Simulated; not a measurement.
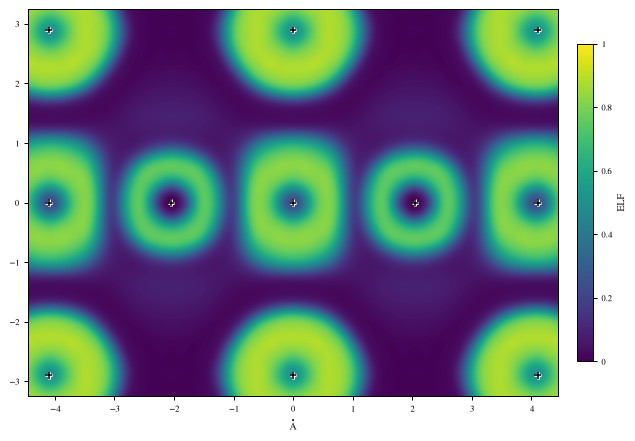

The ELF on a plane through atoms (crosses mark nuclei in the plane).

Computed with DFT PBE, scalar-relativistic, plane waves, PAW.

Candidates:
A. KTaO$_{3}$, a = 4.10 Å, b = 4.10 Å, c = 4.10 Å, α = 90.00°, β = 90.00°, γ = 90.00°. Space group Pm-3m; changed on purpose from its base cell (volume × 1.06); computed pressure about −10 GPa in this cell.
B. ZrCu$_{5}$, a = 6.90 Å, b = 6.90 Å, c = 6.90 Å, α = 90.00°, β = 90.00°, γ = 90.00°. Space group F-43m; computed without spin polarisation.
C. Rh, a = 3.83 Å, b = 3.83 Å, c = 3.83 Å, α = 90.00°, β = 90.00°, γ = 90.00°. Space group Fm-3m; computed without spin polarisation.

Question: Which system is this?

Answer: Candidate A: KTaO$_{3}$ on the (101̄) plane of the conventional cell, which holds K, Ta and O. Ta–O (2.05 Å): the ELF peaks at about 0.80 in the valence shell of O, 0.6 Å from its nucleus, and drops to about 0.20 between the two atoms; no localised pair shows between them. K–O (2.90 Å): the ELF is about 0.05 at the midpoint; a closed-shell, largely ionic contact.

Wall time of the runs: PBE single point (2 runs), 4.3 to 8.8 s each on one thread; PBE cell relaxation (6 atoms), 72 s on 2 threads. They ran on AMD EPYC 7R43 (Zen 3) or Arm Neoverse V2 (where recorded). This isn't a like-for-like benchmark. Some hosts were shared, so the times are rough. The program was a development build.
